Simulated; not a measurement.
**Geometry relaxation, with input and output: LiIn$_{16}$O$_{24}$ (charge +1) (part 3 of 3)**

The same run, continued: LiIn$_{16}$O$_{24}$ (defect cell, 41 atoms in the cell, total charge +1); DFT PBE, scalar-relativistic, plane waves, PAW, no spin polarisation; cutoff 420 eV, 2×2×2 k-mesh, Gaussian smearing of 0.02 eV. The structure derives from a Materials Project entry. It belongs to a series of runs on one base structure; here: Li_i, charge +1, atoms relaxed at the host's cell.

Output, continued:
```
--- Relaxed structure (3 steps of the walk, 3 accepted, 0 SCFs on fresh bases) ---
  F+E_penalty+E_count = -103401.92907695 eV   max|allowed force component| = 9.860e-3 eV/Å
  atoms:
    - { symbol: In, position: [0.6452611906227431, 0.6395095292341333, 0.6470700291861248] }
    - { symbol: In, position: [0.1319497297019973, 0.13034293680605757, 0.6325040065555583] }
    - { symbol: In, position: [0.14648069424123, 0.6435970194802086, 0.14181101259994477] }
    - { symbol: In, position: [0.6410835327986392, 0.14496404067814012, 0.14577446029215035] }
    - { symbol: In, position: [0.8564845105426593, 0.8567239386689749, 0.8604297746833844] }
    - { symbol: In, position: [0.3361502024435964, 0.33469280855117745, 0.836935744194264] }
    - { symbol: In, position: [0.35982976769583064, 0.8548473484795996, 0.359072342890391] }
    - { symbol: In, position: [0.8583712648220307, 0.3581160197869005, 0.35708744561861383] }
    - { symbol: In, position: [0.35585802132914673, 0.35834543045359857, 0.35519017441936473] }
    - { symbol: In, position: [0.8691389498105611, 0.8676752761937475, 0.3697045971335075] }
    - { symbol: In, position: [0.8546166663250663, 0.35423826100787187, 0.8605789451355583] }
    - { symbol: In, position: [0.35997368460605117, 0.8531137531189338, 0.8565621291184387] }
    - { symbol: In, position: [0.14456624039761032, 0.14102063673467682, 0.1419598131911646] }
    - { symbol: In, position: [0.6648061707535948, 0.6631655394402867, 0.1654802294739865] }
    - { symbol: In, position: [0.6413117843052023, 0.1430411736380266, 0.6433237447981722] }
    - { symbol: In, position: [0.14269961500127876, 0.6397406702774284, 0.6452989528270631] }
    - { symbol: O, position: [0.6000920440093983, 0.25467121118182595, 0.39998779473908497] }
    - { symbol: O, position: [0.10910944409574264, 0.7496620650338075, 0.39985505561045037] }
    - { symbol: O, position: [0.09386276691375617, 0.2348188457044538, 0.8950896527579899] }
    - { symbol: O, position: [0.6001040636605399, 0.7371687900530622, 0.910516128542852] }
    - { symbol: O, position: [0.23659427385099713, 0.39289368115095336, 0.5945008475965842] }
    - { symbol: O, position: [0.7511246041738863, 0.8974813581261334, 0.6097253803533621] }
    - { symbol: O, position: [0.7387242073965128, 0.4081912117505063, 0.1007473253574378] }
    - { symbol: O, position: [0.2562637660423007, 0.8977203198925809, 0.10076428335505772] }
    - { symbol: O, position: [0.40973962716396056, 0.5985968455834711, 0.2395660067781283] }
    - { symbol: O, position: [0.8990546222536748, 0.10758213803673078, 0.25167446759211376] }
    - { symbol: O, position: [0.8993187213498183, 0.598545630008825, 0.756953252164867] }
    - { symbol: O, position: [0.3944497378835619, 0.09234608496344943, 0.7371355832086439] }
    - { symbol: O, position: [0.4009994692881773, 0.7432006065079635, 0.6024544554042994] }
    - { symbol: O, position: [0.8919311543805368, 0.24834573881943883, 0.6026279526063754] }
    - { symbol: O, position: [0.9072042138276959, 0.7628952518530323, 0.1072976635579701] }
    - { symbol: O, position: [0.40086144821804026, 0.2606599413573717, 0.0918205682652867] }
    - { symbol: O, position: [0.5912478491830073, 0.39934196988976955, 0.7630137822679612] }
    - { symbol: O, position: [0.10194026222957858, 0.8903716590897066, 0.7505950348869517] }
    - { symbol: O, position: [0.10171898750674357, 0.39932679742107635, 0.24546142099433657] }
    - { symbol: O, position: [0.6065873069268469, 0.9055915548006138, 0.26506504552761917] }
    - { symbol: O, position: [0.7645361366093548, 0.6050233105958065, 0.40778484029482054] }
    - { symbol: O, position: [0.24993575896899423, 0.10032828625179716, 0.392549624735675] }
    - { symbol: O, position: [0.2622295104175851, 0.5896281914046779, 0.9015223233289058] }
    - { symbol: O, position: [0.7446771947394041, 0.09999726712756196, 0.9014999129722627] }
    - { symbol: Li, position: [0.5004649304126499, 0.4994699967456248, 0.0006567352832767548] }
```

Trajectory as extended XYZ (Å, eV, eV/Å), 3 frames, from step=1 to step=3:
```
41
Lattice="-5.5752 -3.2189 4.9190 5.5752 -3.2189 4.9190 0.0000 6.4377 4.9190" Properties=species:S:1:pos:R:3:forces:R:3 step=1 energy=-103401.90700
In   -0.0311    0.0317    9.5012   -0.0296  -0.0153   0.0140
In   -0.0075    3.2270    4.3902    0.0007  -0.0146   0.0016
In    2.7728   -1.6336    4.5821   -0.0278   0.0165   0.0051
In   -2.7641   -1.5920    4.5820   -0.0605  -0.0038   0.0311
In    0.0047    0.0237   12.6607    0.0215   0.0210   0.0111
In    0.0066    3.2222    7.3996   -0.3113   0.0988   0.2768
In    2.7602   -1.5999    7.7416    0.0114  -0.0223  -0.0170
In   -2.7862   -1.6195    7.7416   -0.0002  -0.0085  -0.0190
In    0.0164   -0.0139    5.2606   -0.0608  -0.0360  -0.0730
In   -0.0074   -3.2108   10.3721    0.0041  -0.0196  -0.0302
In   -2.7869    1.6496   10.1796    0.0105   0.0848   0.0176
In    2.7479    1.6083   10.1796   -0.0237   0.0132   0.0389
In   -0.0186   -0.0088    2.1012   -0.0162  -0.0113   0.0343
In   -0.0032   -3.2144    7.3585   -0.0949   0.1774  -0.1072
In   -2.7752    1.6155    7.0202    0.0379  -0.0026   0.0314
In    2.7726    1.6355    7.0202    0.0176  -0.0181  -0.0051
O    -1.9226   -0.1795    6.1738    0.0069   0.0822   0.0225
O     3.5665   -0.1938    6.1898    0.0610   0.0422   0.0202
O     0.7864    4.7033    6.0141    0.0174   0.0129  -0.0350
O     0.7584    1.5758   11.0701    0.0937  -0.1554  -0.1303
O     0.8759    1.8010    6.0131    0.0299  -0.0262  -0.0157
O     0.8189   -1.3772   11.1087   -0.0168   0.0051  -0.0021
O    -1.8564   -3.0253    6.1492    0.1205  -0.1734  -0.0061
O     3.5753   -3.0683    6.1746   -0.0281  -0.0060  -0.0653
O     1.0604   -1.6943    6.1297   -0.0609  -0.1249   0.1146
O    -4.4074   -1.6247    6.1894   -0.0919   0.0589  -0.0021
O    -1.6749    0.0528   11.0930   -0.0101  -0.0161   0.0323
O    -1.6830    3.1754    6.0131    0.0170  -0.0032   0.0077
O     1.9077    0.1956    8.5873   -0.0151   0.0453   0.0495
O    -3.5817    0.2091    8.5723   -0.0687  -0.0203  -0.0004
O    -0.8004   -4.6886    8.7491   -0.0332  -0.0232   0.0148
O    -0.8084   -1.5328    3.6943    0.2646  -0.0635  -0.0706
O    -1.0769    1.7232    8.6416    0.1002   0.0547  -0.1187
O     4.3929    1.6404    8.5723   -0.0172  -0.0037  -0.0059
O     1.6604   -0.0366    3.6687   -0.0249  -0.0124   0.0146
O     1.6682   -3.1594    8.7484   -0.0076   0.0402   0.0091
O    -0.8893   -1.7855    8.7484    0.0361   0.0053   0.0172
O    -0.8334    1.3928    3.6532    0.0075   0.0866  -0.0012
O     1.7989    3.0668    8.6255    0.2086  -0.0600   0.0517
O    -3.5900    3.0836    8.5881   -0.0504  -0.0193  -0.0202
Li   -0.0054   -3.2168    4.9300   -0.0172   0.0150  -0.0910
41
Lattice="-5.5752 -3.2189 4.9190 5.5752 -3.2189 4.9190 0.0000 6.4377 4.9190" Properties=species:S:1:pos:R:3:forces:R:3 step=2 energy=-103401.92342
In   -0.0374    0.0244    9.4984    0.0476   0.0181   0.0414
In   -0.0093    3.2300    4.3988    0.0116  -0.0109   0.0254
In    2.7663   -1.6257    4.5867    0.0181  -0.0477  -0.0338
In   -2.7586   -1.5902    4.5834   -0.0905   0.0085  -0.0018
In    0.0011    0.0260   12.6612   -0.0289  -0.0009  -0.0088
In    0.0037    3.2294    7.4183   -0.1097   0.0091   0.0099
In    2.7597   -1.5961    7.7396   -0.0100   0.0037   0.0285
In   -2.7877   -1.6251    7.7286   -0.0240   0.0356   0.0451
In    0.0134   -0.0104    5.2618   -0.0075   0.0413  -0.0126
In   -0.0074   -3.2062   10.3615    0.0175  -0.0156  -0.0050
In   -2.7883    1.6461   10.1718   -0.0220   0.0095   0.0690
In    2.7543    1.6050   10.1862   -0.0577   0.0156  -0.0382
In   -0.0238   -0.0047    2.1030    0.0084   0.0134  -0.0192
In   -0.0047   -3.2193    7.3482   -0.0347   0.0802  -0.0424
In   -2.7781    1.6192    7.0276    0.0027   0.0009  -0.0281
In    2.7740    1.6318    7.0226   -0.0328   0.0385   0.0244
O    -1.9243   -0.1680    6.1753   -0.0081  -0.0643  -0.0254
O     3.5753   -0.1900    6.1924   -0.0314   0.0014  -0.0017
O     0.7873    4.7053    6.0201    0.0119   0.0077  -0.0285
O     0.7638    1.5593   11.0579    0.0178  -0.0300  -0.0134
O     0.8724    1.8034    6.0247    0.0199  -0.0406  -0.0350
O     0.8162   -1.3759   11.1099   -0.0087  -0.0254  -0.0119
O    -1.8451   -3.0444    6.1391    0.0147   0.0026  -0.0121
O     3.5727   -3.0639    6.1686    0.0166  -0.0027   0.0350
O     1.0511   -1.6992    6.1364    0.0049  -0.0401   0.0400
O    -4.4182   -1.6190    6.1841    0.0422  -0.0172   0.0110
O    -1.6790    0.0508   11.0946    0.0110   0.0036  -0.0302
O    -1.6786    3.1757    6.0255   -0.0047   0.0249  -0.0006
O     1.9061    0.1979    8.5956    0.0216  -0.0310  -0.0198
O    -3.5901    0.2007    8.5674    0.0134   0.0356   0.0174
O    -0.8096   -4.6870    8.7457    0.0223   0.0057  -0.0154
O    -0.7858   -1.5307    3.7031    0.0479  -0.0420  -0.0224
O    -1.0696    1.7202    8.6328   -0.0001   0.0499  -0.0477
O     4.3924    1.6408    8.5745    0.0233  -0.0224   0.0130
O     1.6537   -0.0332    3.6688    0.0227   0.0127   0.0105
O     1.6685   -3.1584    8.7424    0.0151  -0.0233   0.0171
O    -0.8900   -1.7893    8.7371    0.0015   0.0193   0.0255
O    -0.8344    1.4038    3.6535   -0.0126  -0.0153  -0.0042
O     1.8208    3.0613    8.6294    0.0369   0.0106   0.0204
O    -3.5968    3.0873    8.5903    0.0354  -0.0157   0.0060
Li    0.0048   -3.2240    4.9217   -0.0017  -0.0039   0.0184
41
Lattice="-5.5752 -3.2189 4.9190 5.5752 -3.2189 4.9190 0.0000 6.4377 4.9190" Properties=species:S:1:pos:R:3:forces:R:3 step=3 energy=-103401.92908
In   -0.0321    0.0302    9.5028    0.0037   0.0023   0.0005
In   -0.0090    3.2276    4.4015   -0.0017   0.0041  -0.0030
In    2.7715   -1.6302    4.5840   -0.0011   0.0012   0.0029
In   -2.7660   -1.5917    4.5837    0.0009  -0.0007  -0.0057
In    0.0013    0.0246   12.6598    0.0055  -0.0038  -0.0026
In   -0.0081    3.2286    7.4168   -0.0099  -0.0016   0.0037
In    2.7598   -1.5983    7.7413    0.0024   0.0049  -0.0031
In   -2.7890   -1.6169    7.7405    0.0042  -0.0016   0.0023
In    0.0139   -0.0123    5.2604   -0.0020  -0.0013  -0.0017
In   -0.0082   -3.2105   10.3620   -0.0054   0.0097  -0.0003
In   -2.7897    1.6490   10.1796    0.0034   0.0019  -0.0028
In    2.7494    1.6096   10.1807   -0.0005  -0.0028  -0.0070
In   -0.0198   -0.0054    2.1031   -0.0032  -0.0042   0.0059
In   -0.0091   -3.2092    7.3463    0.0001   0.0025  -0.0047
In   -2.7780    1.6168    7.0228   -0.0019   0.0031  -0.0010
In    2.7711    1.6357    7.0231    0.0026  -0.0034   0.0006
O    -1.9258   -0.1764    6.1722   -0.0020  -0.0021   0.0022
O     3.5712   -0.1901    6.1912   -0.0019  -0.0020  -0.0027
O     0.7859    4.7044    6.0198    0.0039  -0.0008   0.0014
O     0.7642    1.5572   11.0569   -0.0019   0.0005   0.0010
O     0.8714    1.8010    6.0208    0.0022   0.0041  -0.0004
O     0.8160   -1.3814   11.1088    0.0032  -0.0014   0.0030
O    -1.8428   -3.0432    6.1373   -0.0026  -0.0002   0.0061
O     3.5763   -3.0658    6.1721    0.0003   0.0024   0.0016
O     1.0529   -1.7034    6.1385   -0.0008  -0.0059   0.0020
O    -4.4126   -1.6200    6.1897   -0.0010  -0.0010   0.0025
O    -1.6769    0.0516   11.0915   -0.0034  -0.0003   0.0011
O    -1.6843    3.1785    6.0206    0.0015   0.0011   0.0002
O     1.9079    0.1954    8.5918    0.0034  -0.0017  -0.0025
O    -3.5881    0.2092    8.5734   -0.0001  -0.0054  -0.0023
O    -0.8046   -4.6851    8.7431    0.0022  -0.0005  -0.0022
O    -0.7817   -1.5382    3.7057    0.0014   0.0062  -0.0006
O    -1.0699    1.7235    8.6260    0.0012  -0.0034  -0.0036
O     4.3957    1.6380    8.5734   -0.0011   0.0000   0.0010
O     1.6592   -0.0326    3.6721    0.0009  -0.0003  -0.0028
O     1.6670   -3.1611    8.7423   -0.0009  -0.0013   0.0029
O    -0.8893   -1.7832    8.7428   -0.0038   0.0002  -0.0024
O    -0.8341    1.3997    3.6539    0.0003  -0.0006  -0.0003
O     1.8253    3.0617    8.6249    0.0024   0.0023   0.0039
O    -3.5942    3.0847    8.5895    0.0016  -0.0003   0.0069
Li   -0.0055   -3.2144    4.9219   -0.0023  -0.0004   0.0001
```

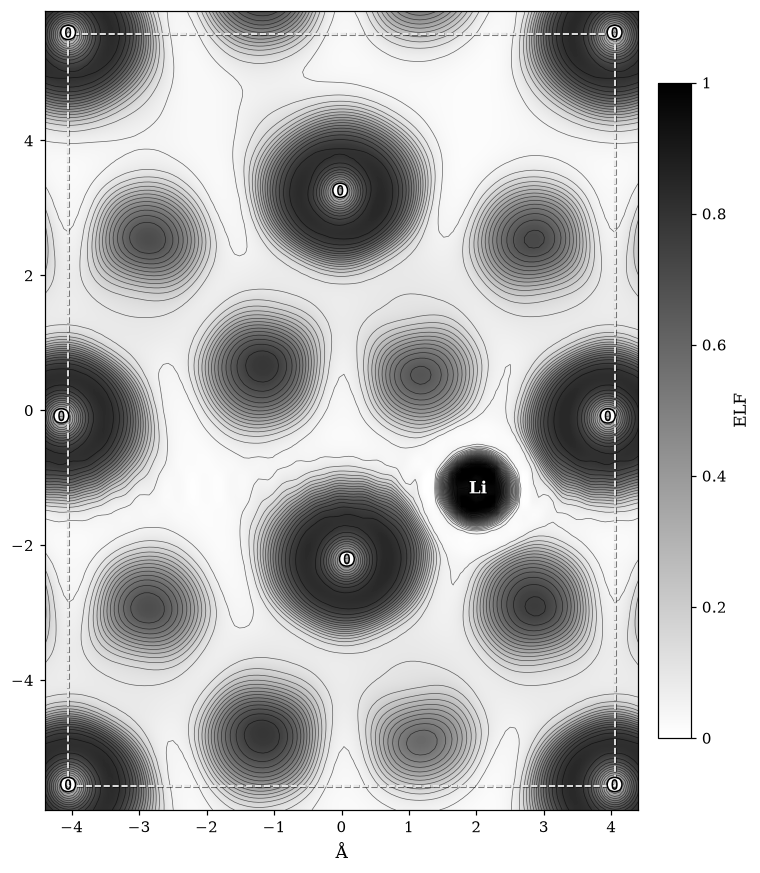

**Figure 1.** ELF on the (101) plane of the calculation cell. Li–O (2.20 Å): the ELF is about 0.50 at the midpoint. The strong features right at Li lie inside the PAW spheres (semicore, d or f shells) and say nothing about bonding. The plotted fields are those of the smooth pseudo-waves, so they aren't physical inside the PAW spheres.

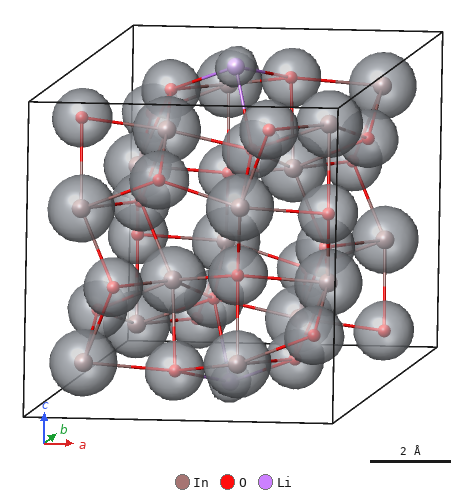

**Figure 2.** Isosurface of the valence pseudo-density at 1 e/Å³ (grey), seen slightly off an axis. Sticks mark near contacts. The outline is the calculation cell. At this value the density breaks into separate islands; it holds about 70 % of the electrons treated as valence (semicore included). It is pinched off along the In–O (2.14 Å), Li–O (2.20 Å), In–O (2.18 Å) and In–O (2.25 Å) contacts. On the grid the lowest density along these lines, outside the cores, is 0.54 e/Å³ (In–O, 2.14 Å), 0.15 e/Å³ (Li–O, 2.20 Å), 0.49 e/Å³ (In–O, 2.18 Å) and 0.43 e/Å³ (In–O, 2.25 Å).

Key numbers:

| quantity | value |
| --- | --- |
| outcome | converged |
| electrons treated | 354 |
| free energy | −103401.9291 eV |
| Fermi energy | 9.561 eV |
| gap on the k-point mesh | 2.38 eV |
| final volume | 529.66 Å³ |
| largest force (length of the vector) at the end | 0.011 eV/Å |
| hardware | 8 threads of Arm Neoverse V1, 24 GiB of memory available, shared host |
| wall time | 62 s (CPU time 8.1 min) |
| peak memory | 2.4 GiB |
